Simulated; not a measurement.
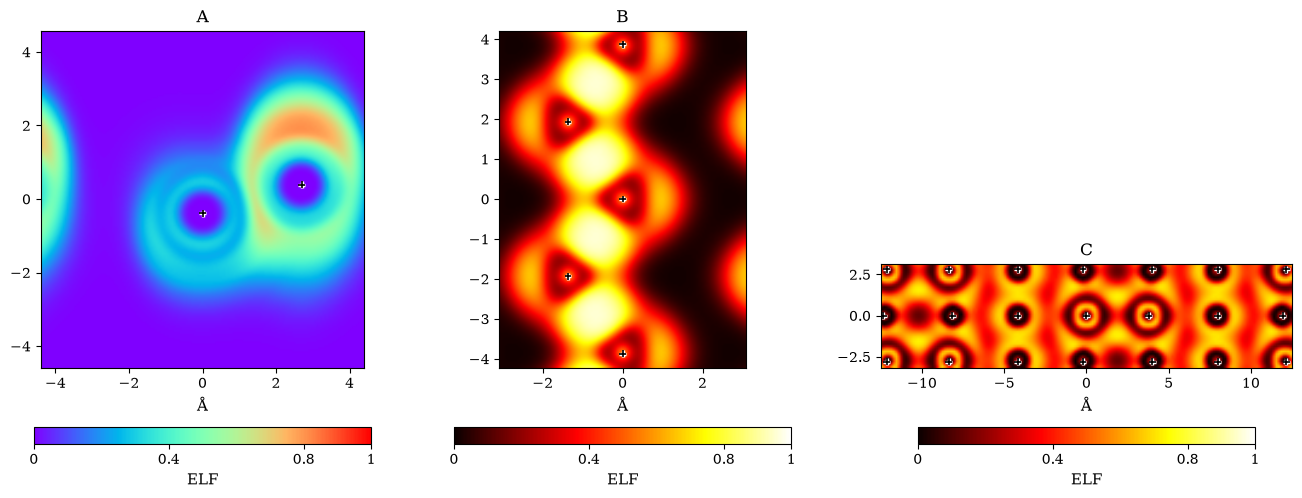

The electron localisation function of 3 systems, each on a plane through atoms (crosses mark nuclei in the plane).

Computed with DFT PBE, scalar-relativistic, plane waves, PAW.

System 1: TiAl₂, the (110) plane of the conventional cell. Space group I4₁/amd; a cell that goes back to a database of computed crystals (as listed there, or changed since), not necessarily the ambient phase; computed without spin polarisation.

```yaml
crystal:
  lattice:
    - [3.96865, 0.00000, 0.00000]
    - [0.00000, 3.96865, 0.00000]
    - [0.00000, 0.00000, 24.30836]
  atoms:
    - { symbol: Ti, position: [0.00000, 0.50000, 0.17212] }
    - { symbol: Ti, position: [0.50000, 0.00000, 0.67212] }
    - { symbol: Ti, position: [0.50000, 0.50000, 0.42212] }
    - { symbol: Ti, position: [0.00000, 0.00000, 0.92212] }
    - { symbol: Ti, position: [0.00000, 0.50000, 0.32788] }
    - { symbol: Ti, position: [0.50000, 0.00000, 0.82788] }
    - { symbol: Ti, position: [0.00000, 0.00000, 0.07788] }
    - { symbol: Ti, position: [0.50000, 0.50000, 0.57788] }
    - { symbol: Al, position: [0.00000, 0.00000, 0.41351] }
    - { symbol: Al, position: [0.50000, 0.50000, 0.91351] }
    - { symbol: Al, position: [0.00000, 0.00000, 0.25012] }
    - { symbol: Al, position: [0.50000, 0.50000, 0.75012] }
    - { symbol: Al, position: [0.50000, 0.50000, 0.24988] }
    - { symbol: Al, position: [0.00000, 0.00000, 0.74988] }
    - { symbol: Al, position: [0.50000, 0.00000, 0.33649] }
    - { symbol: Al, position: [0.00000, 0.50000, 0.83649] }
    - { symbol: Al, position: [0.50000, 0.00000, 0.16351] }
    - { symbol: Al, position: [0.00000, 0.50000, 0.66351] }
    - { symbol: Al, position: [0.50000, 0.00000, 0.49988] }
    - { symbol: Al, position: [0.00000, 0.50000, 0.99988] }
    - { symbol: Al, position: [0.50000, 0.00000, 0.00012] }
    - { symbol: Al, position: [0.00000, 0.50000, 0.50012] }
    - { symbol: Al, position: [0.50000, 0.50000, 0.08649] }
    - { symbol: Al, position: [0.00000, 0.00000, 0.58649] }
```

System 2: Si, the (011) plane of the conventional cell. Space group Fd-3m.

```cif
data_structure
_symmetry_space_group_name_H-M 'P 1'
_symmetry_Int_Tables_number 1
_cell_length_a 5.4698
_cell_length_b 5.4698
_cell_length_c 5.4698
_cell_angle_alpha 90.000
_cell_angle_beta 90.000
_cell_angle_gamma 90.000
_cell_volume 163.65
loop_
_atom_site_label
_atom_site_type_symbol
_atom_site_fract_x
_atom_site_fract_y
_atom_site_fract_z
_atom_site_occupancy
Si1 Si 0.00000 0.00000 0.00000 1
Si2 Si 0.50000 0.50000 0.00000 1
Si3 Si 0.50000 0.00000 0.50000 1
Si4 Si 0.00000 0.50000 0.50000 1
Si5 Si 0.25000 0.25000 0.25000 1
Si6 Si 0.75000 0.75000 0.25000 1
Si7 Si 0.75000 0.25000 0.75000 1
Si8 Si 0.25000 0.75000 0.75000 1
```

System 3: InSb (slab), the (110) plane of the calculation cell, a cut from vacuum to vacuum. 

```
CELL_PARAMETERS angstrom
4.67663 0.00000 0.00000
-2.33831 4.05008 0.00000
0.00000 0.00000 24.96222
ATOMIC_POSITIONS crystal
In 0.33333 0.66667 0.35685
Sb 0.66667 0.33333 0.38752
```

> Match each panel to its system.

Panel A is system 3, InSb: the plane holds In and Sb. In–Sb (2.81 Å): the ELF is about 0.60 at the midpoint. Panel B is system 2, Si: the plane holds Si. Si–Si (2.37 Å): the ELF peaks at about 0.95 between the atoms: a shared electron pair. Panel C is system 1, TiAl₂: the plane holds Ti and Al.

Run times: 3 timed runs behind this (PBE cell relaxation; inputs of 2 to 12 atoms) took 5.6 s to 3.1 min of wall time each, on 1 to 4 threads of various Arm Neoverse and Intel Xeon processors. Launch command of the longest: `dft run input.yaml --threads 2 --pin off --max-ram 5120MiB --backend cpu --events-out ev --progress --plain --runs-dir out`. The hosts were shared, and the program was a development build.
